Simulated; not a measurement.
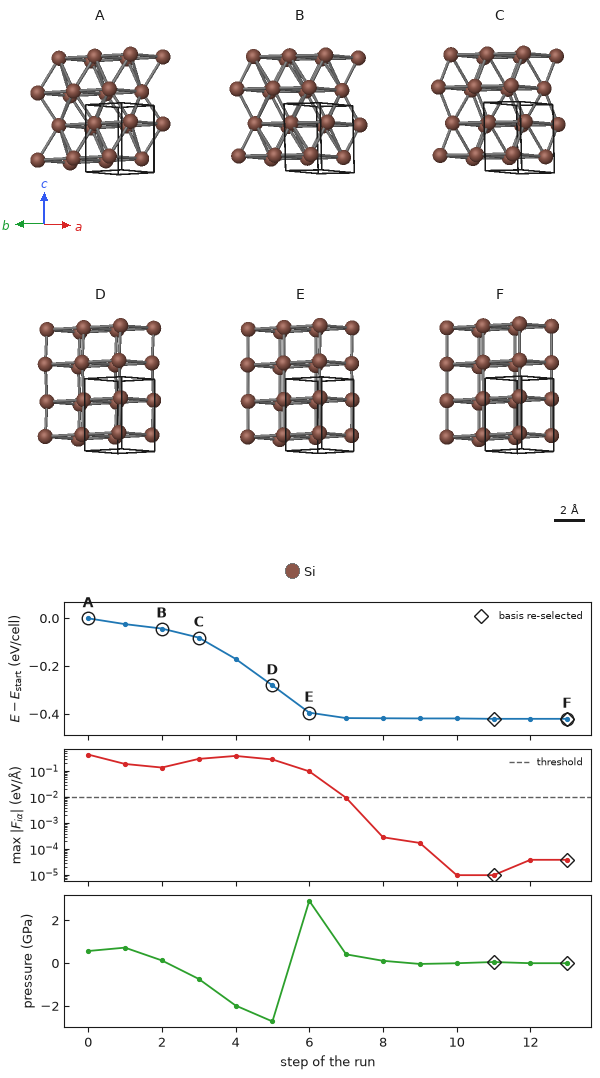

Frames of a relaxation of crystalline Si (set up in P-1), marked on the history of the run. A ball-and-stick model of the cell of the calculation, repeated 2 × 3 × 2 with one cell outlined, seen from a free direction.

Case: all atoms moved at random, sigma 0.05 Å for each component; relaxed back.

These are results of an electronic-structure code, DFT LDA, scalar-relativistic, plane waves, PAW, not measurements.

The input:
```yaml
crystal:
  lattice:
    - [2.6510666862, 0.0, 0.0]
    - [-1.3255333431, 2.2958910974, 0.0]
    - [0.0, 0.0, 4.5417424135]
  atoms:
    - { symbol: Si, position: [0.3238790356, 0.6375649606, 0.2376999167] }
    - { symbol: Si, position: [0.6761209644, 0.3624350394, 0.7623000833] }
basis:
  ecutwfc: 420
kpoints:
  mp_grid: { grid: [12, 12, 8] }
hamiltonian:
  xc: lda
scf:
  occupations: { method: gaussian, width: 0.15 }
output:
  forces: true
  stress: true
  eigenvalues: true
  write_density: true
  write_potential: true
  elf: true
  volumetric_format: npy
relax:
  adjacent_minimum: "off"
  f_tol: 0.01
  max_steps: 80
  cell: { stress_tol: 0.1 }
```

Run as
```bash
dft run input.yaml --threads 1 --pin off --max-ram 2560MiB --backend cpu --events-out ev --progress --plain --runs-dir out
```

### Describe the path.

Over 11 accepted moves (13 points after the start) the energy falls by 0.420 eV per cell of the calculation. The largest force component goes from 0.44 to under 0.0001 eV/Å. Pressure: 0.57 GPa at the start and 0.00 GPa at the end. The SCF was repeated twice at an unchanged geometry on a basis and grid sized afresh for the cell, which shifted the energy by 1.6 meV per cell of the calculation at most. The largest moves relative to the cell, 0.72 Å, are those of Si1 and Si2. Si1 goes roughly along [1 −1 0]. The drawn cell changes as follows: a 2.651 → 2.578 Å (−2.7 %), b 2.651 → 2.691 Å (+1.5 %), c 4.542 → 4.929 Å (+8.5 %), γ 120.0° → 121.4°; the volume changes by +5.5 %. Near-neighbour distances that change, for instance: Si1–Si2 2.625 → 3.567 Å, Si1–Si2 (another image) 2.726 → 3.649 Å, Si1–Si2 (another image) 2.812 → 3.567 Å, Si1–Si2 (another image) 2.906 → 3.649 Å. Within 0.06 Å the space group is C2/m at the start and Cmmm at the end; at a tighter tolerance it can be lower. Cost: 3.8 min on 1 thread of Intel(R) Xeon(R) Platinum 8259CL CPU @ 2.50GHz (Skylake/Cascade Lake) (shared host), peak memory 0.51 GiB. Energy changes below include the shifts from bases selected anew. From step 0 to 2: Si atoms move most (0.18 Å), volume +0.7 %, energy −42.8 meV per cell of the calculation. From step 2 to 3: Si atoms move most (0.16 Å), volume +1.9 %, energy −37.7 meV per cell of the calculation. From step 3 to 5: Si atoms move most (0.39 Å), volume +4.4 %, energy −0.200 eV per cell of the calculation. From step 5 to 6: Si atoms move most (0.19 Å), volume −4.0 %, energy −0.114 eV per cell of the calculation. From step 6 to 13: Si atoms move most (0.09 Å), volume +2.6 %, energy −25.8 meV per cell of the calculation.

```json
{"step": "0", "E − E(0), meV/atom": "0.00", "largest force component, eV/Å": "0.4410", "pressure, GPa": "0.57", "volume, Å³/atom": "13.822", "note": ""}
{"step": "1", "E − E(0), meV/atom": "-12.14", "largest force component, eV/Å": "0.1916", "pressure, GPa": "0.73", "volume, Å³/atom": "13.726", "note": ""}
{"step": "2", "E − E(0), meV/atom": "-21.40", "largest force component, eV/Å": "0.1392", "pressure, GPa": "0.13", "volume, Å³/atom": "13.920", "note": ""}
{"step": "3", "E − E(0), meV/atom": "-40.28", "largest force component, eV/Å": "0.3000", "pressure, GPa": "-0.73", "volume, Å³/atom": "14.189", "note": ""}
{"step": "4", "E − E(0), meV/atom": "-84.74", "largest force component, eV/Å": "0.3904", "pressure, GPa": "-1.98", "volume, Å³/atom": "14.534", "note": ""}
{"step": "5", "E − E(0), meV/atom": "-140.20", "largest force component, eV/Å": "0.2859", "pressure, GPa": "-2.72", "volume, Å³/atom": "14.818", "note": ""}
{"step": "6", "E − E(0), meV/atom": "-197.21", "largest force component, eV/Å": "0.0994", "pressure, GPa": "2.92", "volume, Å³/atom": "14.222", "note": ""}
{"step": "7", "E − E(0), meV/atom": "-208.57", "largest force component, eV/Å": "0.0095", "pressure, GPa": "0.41", "volume, Å³/atom": "14.535", "note": ""}
{"step": "8", "E − E(0), meV/atom": "-208.93", "largest force component, eV/Å": "0.0003", "pressure, GPa": "0.11", "volume, Å³/atom": "14.553", "note": ""}
{"step": "9", "E − E(0), meV/atom": "-209.29", "largest force component, eV/Å": "0.0002", "pressure, GPa": "-0.03", "volume, Å³/atom": "14.587", "note": ""}
{"step": "10", "E − E(0), meV/atom": "-209.30", "largest force component, eV/Å": "0.0000", "pressure, GPa": "0.00", "volume, Å³/atom": "14.580", "note": ""}
{"step": "11", "E − E(0), meV/atom": "-210.09", "largest force component, eV/Å": "0.0000", "pressure, GPa": "0.06", "volume, Å³/atom": "14.580", "note": "same geometry, new basis"}
{"step": "12", "E − E(0), meV/atom": "-210.09", "largest force component, eV/Å": "0.0000", "pressure, GPa": "0.00", "volume, Å³/atom": "14.587", "note": ""}
{"step": "13", "E − E(0), meV/atom": "-210.10", "largest force component, eV/Å": "0.0000", "pressure, GPa": "0.00", "volume, Å³/atom": "14.587", "note": "same geometry, new basis"}
```
